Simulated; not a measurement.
# WSe2: single-point calculation

The run: single-point calculation of WSe2 (slab, 6 atoms in the cell). Method and program: DFT PBE+D3(BJ), scalar-relativistic, plane waves, PAW, PAW set soft_1, no spin polarisation.

The structure derives from an entry of the Crystallography Open Database. Figures and captions count atoms from 1; the log counts them from 0 in places.

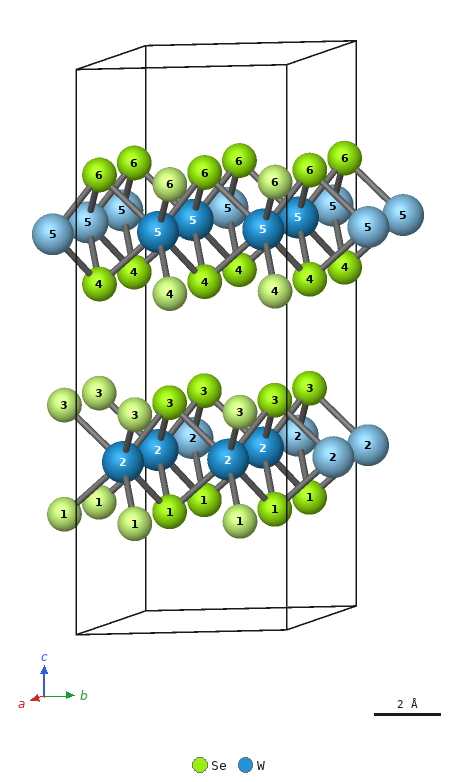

**Figure 1.** The input geometry (ball-and-stick view of the 2 × 2 repeat of the cell, with the vacuum cut short, seen slightly off an axis; neighbours outside the cell are drawn fainter; atoms are numbered from 1 in the order of the input). Near neighbours in the crystal (not all of them lie inside the picture): Se has 3 W at 2.54 Å; W has 6 Se at 2.54 Å.

### Summary

```json
{"quantity": "outcome", "value": "converged"}
{"quantity": "electrons treated", "value": "92"}
{"quantity": "free energy", "value": "−42653.8045 eV"}
{"quantity": "vacuum level above the Fermi level, top face", "value": "4.27 eV"}
{"quantity": "vacuum level above the Fermi level, bottom face", "value": "4.26 eV"}
{"quantity": "Fermi energy", "value": "5.040 eV"}
{"quantity": "gap on the k-point mesh", "value": "1.56 eV"}
{"quantity": "vacuum level above the Fermi level (upper face)", "value": "4.27 eV"}
{"quantity": "largest force (length of the vector)", "value": "0.067 eV/Å"}
{"quantity": "hardware", "value": "1 thread of AMD EPYC (Zen 3), 32 GiB of memory available, shared host"}
{"quantity": "wall time", "value": "82 s"}
{"quantity": "peak memory", "value": "0.68 GiB"}
```

### Notes

Warnings of the run: the exchange-correlation potential is rough where the density is thin. Spin–orbit coupling is left out, which matters for W.

### Input
```yaml
crystal:
  lattice:
    - [3.2854929596, 0.0, 0.0]
    - [-1.6427464798, 2.8453203669, 0.0]
    - [0.0, 0.0, 24.2386467078]
  atoms:
    - { symbol: Se, position: [0.3333333333, 0.6666666667, 0.1856539292] }
    - { symbol: W, position: [0.6666666667, 0.3333333333, 0.2551570536] }
    - { symbol: Se, position: [0.3333333333, 0.6666666667, 0.324660178] }
    - { symbol: Se, position: [0.3333333333, 1.0, 0.4777215285] }
    - { symbol: W, position: [0.6666666667, 0.6666666667, 0.5472246529] }
    - { symbol: Se, position: [0.3333333333, 1.0, 0.6167277773] }
basis:
  ecutwfc: 420
kpoints:
  mp_grid: { grid: [9, 9, 1] }
hamiltonian:
  xc: pbe
  pseudopotentials: { kind: paw, paw: { folder: soft_1 } }
  dispersion: d3bj
scf:
  occupations: { method: gaussian, width: 0.05 }
output:
  forces: true
  eigenvalues: true
  write_density: true
  write_potential: true
  elf: true
  volumetric_format: npy
efield:
  axis: 3
  dipole_correction: true
  ramp_width: 0.04
```

Launched with:
```bash
dft run input.yaml --threads 1 --pin off --max-ram 3072MiB --backend cpu --events-out ev --progress --plain --runs-dir out
```

### Output
```
Engine: dft, x86_64-unknown-linux-gnu
Pseudopotentials: kind: paw
Pseudopotential: Se, paw, valence charge 16, recommended cutoff 420 eV (normal), [file]
Pseudopotential: W, paw, valence charge 14, recommended cutoff 420 eV (normal), [file]
Functional definition: PBE
  parameter kappa = 0.804
  parameter beta = 0.06672455060314922
  exchange = pbe_x(kappa = kappa, mu = beta*pi^2/3)
  correlation = pbe_c(beta = beta)
Crystal: 6 atoms, lattice volume = 226.590 Å³
Basis set: ecut = 420 eV, 4497 PW (Γ), exchange–correlation on 48×48×360 points (8 copies of the dense FFT grid, shifted against one another)
Bands: 56, of which v1, the nominal top of the filled ones, is band 46 counted from 1 (45 counted from 0)
Symmetry: 1 space group operations
k-points: 41 of 81 (time reversal used)
Non-local potential: Se, projectors of the file, l = 0: 2, l = 1: 2, l = 2: 3, l = 3: 1
Non-local potential: W, projectors of the file, l = 0: 3, l = 1: 2, l = 2: 2, l = 3: 1
PAW form: soft (Blöchl's): semilocal exchange-correlation on the pseudo side does not see the compensation charge
PAW one-centre angular grid: Se, 590 points (default); XC on 64 Gauss nodes
PAW one-centre angular grid: W, 590 points (default); XC on 64 Gauss nodes
Initial density: superposition of atomic densities (neutral atoms: chi_scale 0, normalization atom)
Initial wavefunctions: pseudopotential atomic-orbital guess
Functional: x = pbe(κ = 0.804, μ = 0.2195149727645171), c = pbe(β = 0.06672455060314922)
iter 1 solved again at ethr=2.30e-3 eV; its pass at ethr=3.10e-3 eV (dr2=2.12e0 eV) is discarded
SCF iter   1: F=—  HF=-42654.388778 eV  |F-HF|=—  |Δ(HF+E_count)|=         —  Δρ=2.50e-2  dr2=2.15e0  ethr=2.30e-3  p=0.000 e·Å  D=9.91e-7 V/Å  ΔV_dip=-0.00 eV  dr2_dipole=2.10e-11  V_vac-E_F(+/−)=5.62/5.62 eV  ⟨swp⟩=1.0  Hψ=12316  notcnv=0
efield: sawtooth ramp at fractional position 0.8812 (placed from the atoms, in the widest stretch of the axis that holds none; the zero of the levels goes with the place), width 0.0400; the density the first Hamiltonian is built on has a dipole p = 0.000 e·Å; the dipole correction subtracts the counter field D = 9.91e-7 V/Å, which shifts the + side's vacuum level by -0.00 eV against the − side's; the planar-averaged density in the ramp window peaks in size at 1.4e-5 e/Å³
preconditioner: auto → Resta (q_TF=auto, 2.348 Å⁻¹)  ε∞=3.7  [insulator: Δε(μ)=1.584 eV  Ē_g=9.046 eV  σ=0.050 eV  W_gap=1.00  n_scr=60 (ndim 8)  ℏωp=14.8 eV  f_vac=0.447  D(μ)=0.00/eV (n_scr^D=0)  ε∞_Penn≈3.7  vacuum switching on, ρ_ref=5.9e-3 e/Å³]
SCF iter   2: F=—  HF=-42653.929234 eV  |F-HF|=—  |Δ(HF+E_count)|=   4.60e-1  Δρ=1.36e-2  dr2=4.99e-1  ethr=2.30e-3  p=-0.000 e·Å  D=-5.51e-5 V/Å  ΔV_dip=0.00 eV  dr2_dipole=1.80e-7  V_vac-E_F(+/−)=4.98/4.98 eV  ⟨swp⟩=2.8  Hψ=3853  notcnv=0  defer=18
SCF iter   3: F=—  HF=-42653.805680 eV  |F-HF|=—  |Δ(HF+E_count)|=   1.24e-1  Δρ=2.21e-3  dr2=2.65e-2  ethr=5.42e-4  p=0.000 e·Å  D=1.02e-4 V/Å  ΔV_dip=-0.00 eV  dr2_dipole=1.15e-6  V_vac-E_F(+/−)=4.50/4.50 eV  ⟨swp⟩=3.3  Hψ=3742  notcnv=0  defer=30
SCF iter   4: F=—  HF=-42653.805365 eV  |F-HF|=—  |Δ(HF+E_count)|=   3.15e-4  Δρ=1.60e-3  dr2=1.50e-2  ethr=2.88e-5  p=-0.000 e·Å  D=-1.65e-4 V/Å  ΔV_dip=0.00 eV  dr2_dipole=2.84e-6  V_vac-E_F(+/−)=4.30/4.29 eV  ⟨swp⟩=3.5  Hψ=4907  notcnv=0  defer=54
SCF iter   5: F=—  HF=-42653.804295 eV  |F-HF|=—  |Δ(HF+E_count)|=   1.07e-3  Δρ=4.21e-4  dr2=9.59e-4  ethr=1.63e-5  p=0.000 e·Å  D=7.10e-5 V/Å  ΔV_dip=-0.00 eV  dr2_dipole=5.28e-7  V_vac-E_F(+/−)=4.32/4.32 eV  ⟨swp⟩=2.0  Hψ=2864  notcnv=0  defer=63
SCF iter   6: F=—  HF=-42653.804503 eV  |F-HF|=—  |Δ(HF+E_count)|=   2.08e-4  Δρ=2.33e-4  dr2=4.11e-4  ethr=1.04e-6  p=-0.000 e·Å  D=-6.37e-5 V/Å  ΔV_dip=0.00 eV  dr2_dipole=4.44e-7  V_vac-E_F(+/−)=4.29/4.28 eV  ⟨swp⟩=2.0  Hψ=3992  notcnv=0  defer=63
SCF iter   7: F=—  HF=-42653.804613 eV  |F-HF|=—  |Δ(HF+E_count)|=   1.09e-4  Δρ=1.45e-4  dr2=3.29e-4  ethr=4.47e-7  p=0.000 e·Å  D=7.25e-5 V/Å  ΔV_dip=-0.00 eV  dr2_dipole=5.44e-7  V_vac-E_F(+/−)=4.28/4.28 eV  ⟨swp⟩=2.0  Hψ=2759  notcnv=0  defer=63
SCF iter   8: F=—  HF=-42653.804592 eV  |F-HF|=—  |Δ(HF+E_count)|=   2.12e-5  Δρ=4.85e-5  dr2=1.98e-5  ethr=3.58e-7  p=0.000 e·Å  D=1.49e-5 V/Å  ΔV_dip=-0.00 eV  dr2_dipole=2.07e-8  V_vac-E_F(+/−)=4.27/4.27 eV  ⟨swp⟩=2.0  Hψ=2428  notcnv=0  defer=63
SCF iter   9: F=—  HF=-42653.804512 eV  |F-HF|=—  |Δ(HF+E_count)|=   7.92e-5  Δρ=8.89e-6  dr2=4.30e-7  ethr=2.16e-8  p=0.000 e·Å  D=1.21e-5 V/Å  ΔV_dip=-0.00 eV  dr2_dipole=1.41e-8  V_vac-E_F(+/−)=4.27/4.27 eV  ⟨swp⟩=2.6  Hψ=3789  notcnv=0  defer=63
SCF iter  10: F=—  HF=-42653.804513 eV  |F-HF|=—  |Δ(HF+E_count)|=   3.36e-7  Δρ=3.34e-6  dr2=1.22e-7  ethr=1.09e-10  p=-0.000 e·Å  D=-2.29e-5 V/Å  ΔV_dip=0.00 eV  dr2_dipole=5.97e-8  V_vac-E_F(+/−)=4.26/4.26 eV  ⟨swp⟩=17.9  Hψ=19293  notcnv=0
SCF iter  11: F=-42653.804513 eV  HF=-42653.804513 eV  |F-HF|=1.20e-7  |Δ(HF+E_count)|=   1.72e-8  Δρ=2.49e-6  dr2=9.05e-8  ethr=1.09e-10  p=0.000 e·Å  D=2.26e-5 V/Å  ΔV_dip=-0.00 eV  dr2_dipole=5.17e-8  V_vac-E_F(+/−)=4.26/4.26 eV  ⟨swp⟩=10.1  Hψ=14955  notcnv=0
SCF 1 converged in 11 iterations: F = -42653.804513 eV  dr2 = 9.05e-8
  greatest PAW one-centre occupation: 1.000 electrons in one spin orbital (limit 2), on the Se atom at site 3 (counted from 0), in its partial waves of l = 2
```

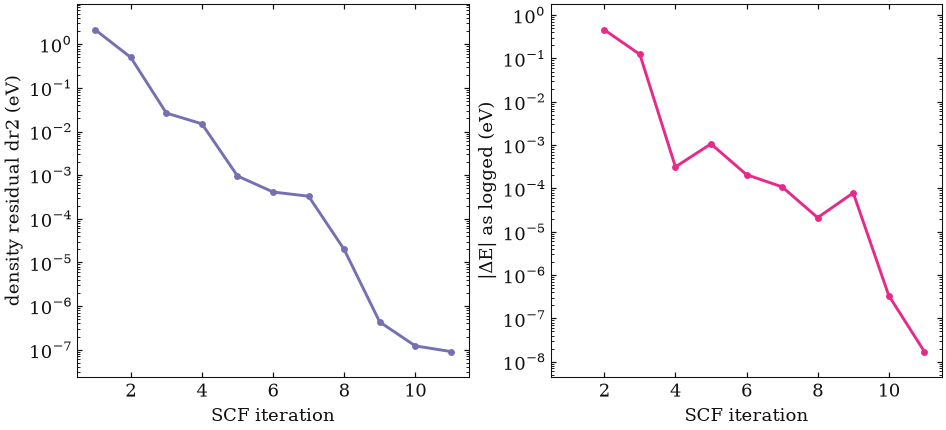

**Figure 2.** Convergence of the self-consistent field: density residual dr2 and size of the energy change against the SCF iteration. The residual falls at every step.

```
WARN: The output density's exchange-correlation potential varies sharply where the density is thin. Do not read a vacuum level from v_tot or v_xc, or from such a field of the output density. On a cell that repeats whose density bears no net charge and no dipole along the vacuum's axis use v_es (v_loc + v_h of the components); under efield.dipole_correction with no amplitude use v_es + v_field, which holds any external_charges[].barrier, or the levels of the report's work_function block, which leave it out; under a non-zero efield.amplitude the vacuum is tilted and has no level; on a cell that repeats and bears such a dipole with no correction it is tilted too, and efield.dipole_correction with no amplitude gives each side of its ramp a level where efield: is served; in a cell that repeats whose density bears a net charge (total_charge, or a fill off its count) it is curved and has none; of a slab under crystal.periodic whose density bears no net charge use v_es, which has a level on each side, short of where the two are joined; of another it falls or rises all the way out and has none; of a slab beside external_charges read slab_vacuum_level instead, which it has where they leave it neutral. The grid or the basis barely resolves most such structure, and the values can differ between equally converged runs; as a rule a tighter scf.convergence.dr2_threshold does not remove it. Where the density itself ripples (under the LDA too) a higher basis.ecutwfc lessens it. The files hold the spikes' plane waves up to the density's cutoff. Files: v_tot_of_output_density and the like, and their columns of v_z.tsv (output.write_potential); v_xc_of_output_density and the like, and their columns of v_comp_z.tsv (output.write_potential_components). Measured: with its Gaussian average of σ = 0.25 Å subtracted twice, the exchange-correlation potential is over 0.1 eV at 4 of the grid points where the equally averaged density (valence and model cores) is under 1e-3 e/Å³, and 0.160 eV at the most among them, at an averaged density of 2.4e-8 e/Å³. See output.write_potential in the manual, Limitations
SCF converged after 11 iterations
Free energy (F): -42653.804513 eV
Harris-Foulkes:  -42653.804513 eV  (|F-HF|=1.20e-7)
Internal energy: -42653.804513 eV  (E = F + TS)
E sigma→0 (E₀):  -42653.804513 eV
Fermi energy:    5.040334 eV
Dipole field:    D = -0.000265 V/Å  (p = -0.000331 e·Å, saw-weighted, corrected)
Work function:   Φ+ = 4.2672 eV   Φ− = 4.2608 eV
Levels:          The Fermi level and band energies are counted from a zero that moves with the ramp; work functions are not
--- Per-component energies (eV) ---
  E_band       = -2455.631666
  E_kinetic    = 1288.582196
  E_local      = -81188.009619  (includes V_loc(G=0)·N_el)
  E_nonlocal   = -1467.630650
  E_hartree    = 40406.541715
  E_xc         = -877.184331
  E_vxc        = -826.219114  (∫ρ·V_xc dr)
  E_paw        = -25675.044000  (= ΣΔE_a)
  E_vpaw       = -1075.436427  (= ΣTr[D̂ρ^β])
  E_aug_tail   = -0.001240  (compensation charges beyond the density's cutoff)
  E_efield     = 0.000000  (sawtooth field / dipole correction)
  E_vefield    = 0.000000  (∫n·V_field dr)
  E_ewald      = 24861.227411
  E_disp       = -2.285994  (pairwise vdW)
  E_smearing   = -0.000000  (= −TS)
  E_closure    = -0.000000  (closes the sum)
  Σ components = -42653.804513   (vs F -42653.804513, Δ=0.00e0)
--- Forces (eV/Å), atoms counted from 1 ---
  atom   1  Se     0.00048909     0.00067784     0.00830593
  atom   2  W      0.00344854    -0.00489779     0.03168569
  atom   3  Se     0.00952528    -0.01910054     0.06369917
  atom   4  Se    -0.01177827     0.01779870    -0.06371541
  atom   5  W     -0.00251774     0.00543629    -0.03152549
  atom   6  Se     0.00083160     0.00008455    -0.00832664
  max |Σ_I F_I| component: 1.23e-4 eV/Å
--- Band table (eV; the first three rows and the last of 41) ---
  k-point 0: bands = ["-69.7402", "-69.7399", "-43.2994", "-43.2994", "-43.2992", "-43.2992", "-43.2986", "-43.2986", "-43.2981", "-43.2981", "-43.2685", "-43.2685", "-43.2683", "-43.2683", "-43.2661", "-43.2660", "-43.2655", "-43.2655", "-43.2559", "-43.2557", "-43.2525", "-43.2520", "-33.9985", "-33.9982", "-33.8596", "-33.8593", "-33.8593", "-33.8590", "-10.5918", "-10.5501", "-9.3680", "-9.2963", "-2.1460", "-1.8834", "1.6159", "1.9457", "1.9459", "1.9483", "1.9484", "2.3290", "3.0742", "3.0744", "3.0792", "3.0795", "3.6730", "4.0887", "7.2228", "7.2230", "7.2437", "7.2438", "7.3733", "7.3735", "7.3989", "7.3990", "8.5577", "8.7749"]
  k-point 1: bands = ["-69.7390", "-69.7387", "-43.2993", "-43.2992", "-43.2988", "-43.2987", "-43.2987", "-43.2981", "-43.2981", "-43.2976", "-43.2687", "-43.2686", "-43.2684", "-43.2684", "-43.2663", "-43.2661", "-43.2657", "-43.2656", "-43.2556", "-43.2555", "-43.2523", "-43.2517", "-33.9929", "-33.9926", "-33.8874", "-33.8873", "-33.8661", "-33.8655", "-10.4065", "-10.3649", "-9.2716", "-9.2031", "-1.9086", "-1.6453", "1.3595", "1.4036", "1.4104", "1.8431", "2.1252", "2.1274", "2.7722", "2.7761", "2.9730", "3.1540", "3.6568", "3.9693", "6.6408", "6.7892", "6.8719", "6.9628", "7.1477", "7.1667", "7.5297", "7.5438", "8.9812", "9.1713"]
  k-point 2: bands = ["-69.7360", "-69.7357", "-43.2993", "-43.2992", "-43.2987", "-43.2982", "-43.2975", "-43.2973", "-43.2968", "-43.2962", "-43.2691", "-43.2690", "-43.2687", "-43.2686", "-43.2669", "-43.2663", "-43.2662", "-43.2657", "-43.2550", "-43.2549", "-43.2516", "-43.2511", "-33.9785", "-33.9782", "-33.9577", "-33.9577", "-33.8825", "-33.8820", "-9.8946", "-9.8541", "-9.0070", "-8.9478", "-1.3047", "-1.0518", "0.2575", "0.2750", "0.7070", "0.9294", "2.1616", "2.1673", "2.5118", "2.5818", "2.5878", "2.8025", "3.3640", "3.4663", "6.0033", "6.3338", "6.7346", "6.7556", "6.8524", "7.1017", "8.0760", "8.1025", "9.6449", "9.8308"]
  k-point 40: bands = ["-69.7307", "-69.7305", "-43.2991", "-43.2991", "-43.2982", "-43.2977", "-43.2954", "-43.2954", "-43.2949", "-43.2943", "-43.2698", "-43.2698", "-43.2692", "-43.2692", "-43.2676", "-43.2671", "-43.2666", "-43.2661", "-43.2539", "-43.2538", "-43.2504", "-43.2499", "-34.0625", "-34.0621", "-33.9538", "-33.9535", "-33.9239", "-33.9237", "-8.8076", "-8.7685", "-8.4631", "-8.4186", "-1.5718", "-1.5249", "-0.6052", "-0.5305", "-0.0958", "0.1163", "1.0398", "1.1283", "2.1171", "2.1833", "2.1950", "2.4251", "3.5459", "3.5981", "6.2274", "6.4619", "6.9051", "6.9429", "7.4723", "7.6831", "8.4292", "8.6223", "9.7637", "10.1968"]
```

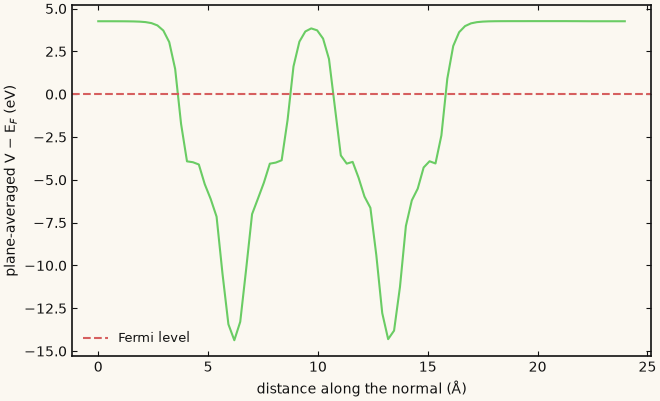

**Figure 3.** Plane average of the electrostatic potential energy of an electron across the cell, from the Fermi level. The vacuum level lies 4.27 eV above the Fermi level.

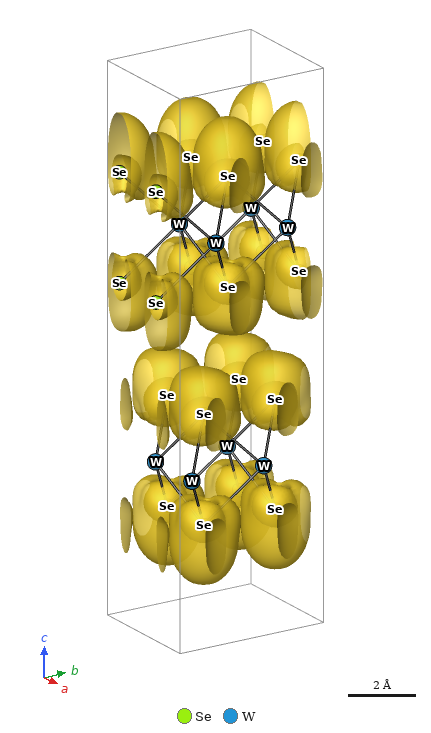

**Figure 4.** Isosurface of the ELF at 0.7 (yellow), seen slightly off an axis. Only the valence region is drawn (cores and ρ < 0.01 e/Å³ removed). Sticks mark near contacts. Counts are for one cell; the picture repeats the cell along the surface.  Values along some short contacts: W–Se (2.54 Å): the ELF is about 0.55 at the midpoint. The plotted fields are those of the smooth pseudo-waves, so they aren't physical inside the PAW spheres.

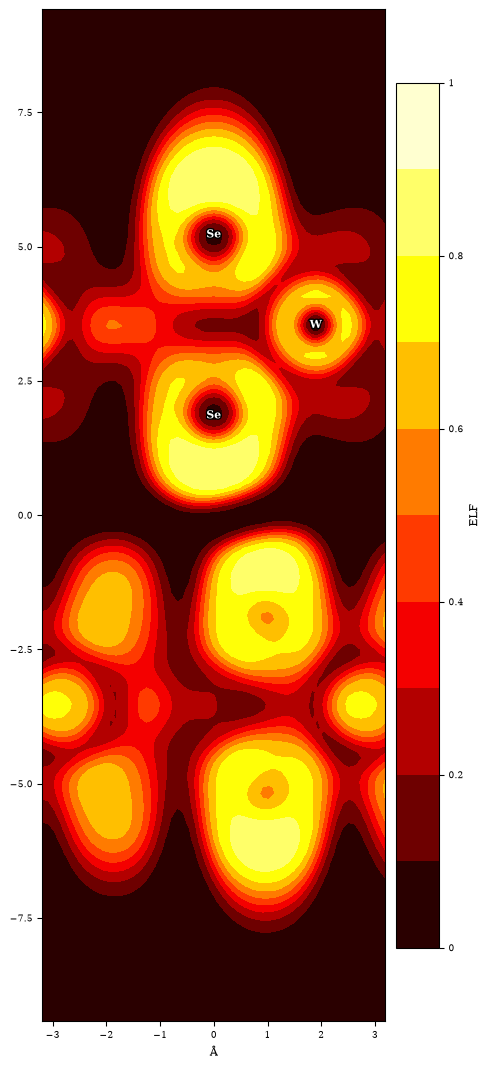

**Figure 5.** ELF on the (110) plane of the calculation cell, a cut from vacuum to vacuum. The section cuts through Se and W sites. W–Se (2.54 Å): the ELF is about 0.55 at the midpoint. The strong features right at W lie inside the PAW spheres (semicore, d or f shells) and say nothing about bonding.
